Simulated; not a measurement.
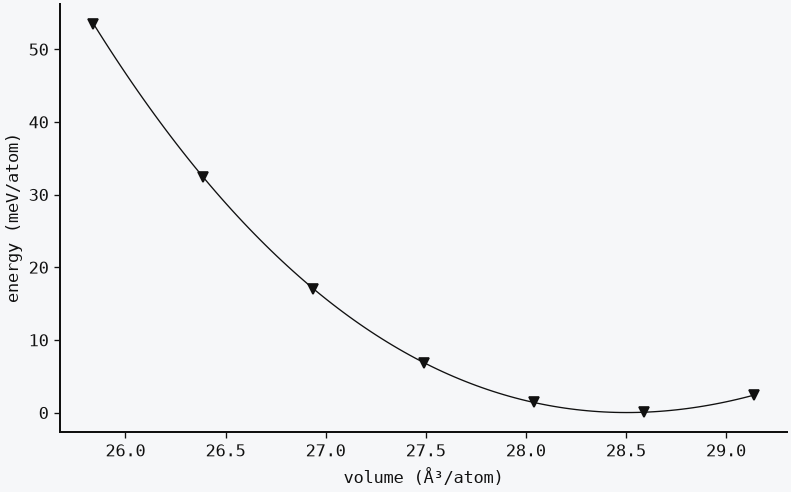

The figure shows the energy against volume.

Method: plane-wave DFT, no spin polarisation; energies at scaled volumes of the given cell, shape and fractions fixed, counted from the fit's minimum, third-order Birch-Murnaghan fit. Level: r2SCAN.

> For which of these solids was it computed?
A. RbAu, Pm-3m (No. 221)
B. C, Fd-3m (No. 227)
C. InAs, F-43m (No. 216)

C, InAs: energy from 0.05 meV/atom to 53.54 meV/atom, V0 28.5 Å³/atom, B0 56.8 GPa. The others give: RbAu, energy from 0.00 meV/atom to 6.68 meV/atom, V0 34.37 Å³/atom, B0 16 GPa; C, energy from 0.23 meV/atom to 31.06 meV/atom, V0 5.641 Å³/atom, B0 451 GPa.

For RbAu, limits of the calculation: spin-orbit coupling left out, heavy elements.

Time and hardware: 3 timed runs behind this (r2SCAN equation of state; inputs of 2 atoms) took 5.5 to 42 s of wall time each, on 1 to 2 threads of various AMD EPYC and Intel Xeon processors. The hosts were shared with other jobs. The program was a development build.
